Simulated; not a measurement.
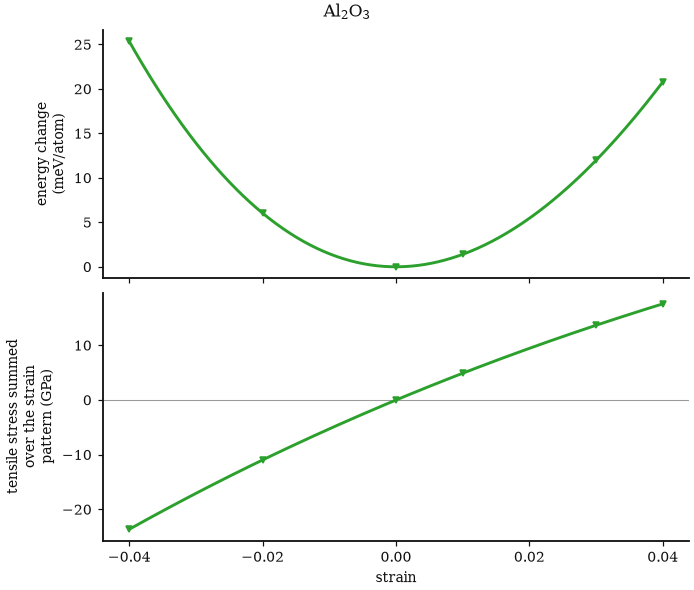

Computed with an electronic-structure code: homogeneous strain of a crystal along one Voigt pattern with engineering shear, fractional coordinates fixed, by plane-wave density functional theory with PAW datasets, free energies less that of the undisturbed cell; scalar-relativistic. Level: r2SCAN, no spin polarisation.

wave cutoff 500 eV; k mesh 12×12×12; occupations Gaussian; smearing width 0.05 eV; k shift (0, 0, 0) (mesh steps); start relaxed; strain pattern (0, 1, 0, 0, 0, 0) (xx yy zz yz xz xy with engineering shear).

Structure:
```yaml
crystal:
  lattice:
    - [1.50139, 0.86683, 5.78003]
    - [-1.50139, 0.86683, 5.78003]
    - [0.00000, -1.73366, 5.78003]
  atoms:
    - { symbol: Al, position: [0.80695, 0.80695, 0.80695] }
    - { symbol: Al, position: [0.30668, 0.30668, 0.30668] }
    - { symbol: O, position: [0.97195, 0.97195, 0.97195] }
    - { symbol: O, position: [0.41787, 0.41787, 0.41787] }
    - { symbol: O, position: [0.19355, 0.19355, 0.19355] }
```

**Figure.** Energy change and tensile stress summed over the strain pattern against strain for Al₂O₃, space group R3m (No. 160).

The energy rises on both sides of the starting structure, which is therefore a minimum along this path. The energy change is 25.35 meV/atom at strain −0.04 and 20.79 meV/atom at 0.04; the lowest computed point is at strain 0.00 (0.00 meV/atom). The tensile stress summed over the strain pattern rises from −23.6 GPa at strain −0.04 to 17.6 GPa at 0.04, and changes sign near 0.00.

Time and hardware: 6 of the runs behind this (r2SCAN single point; inputs of 5 atoms) took 13 to 84 s of wall time each (median 62 s), on 1 to 2 threads of Intel Xeon Platinum 8259CL (Skylake/Cascade Lake) or Intel Xeon at 2.7 GHz. Launch command of the longest: `dft run input.yaml --threads 1 --pin off --max-ram 2560MiB --backend cpu --events-out ev --progress --plain --runs-dir out`. The hosts were shared, and the program was a development build.
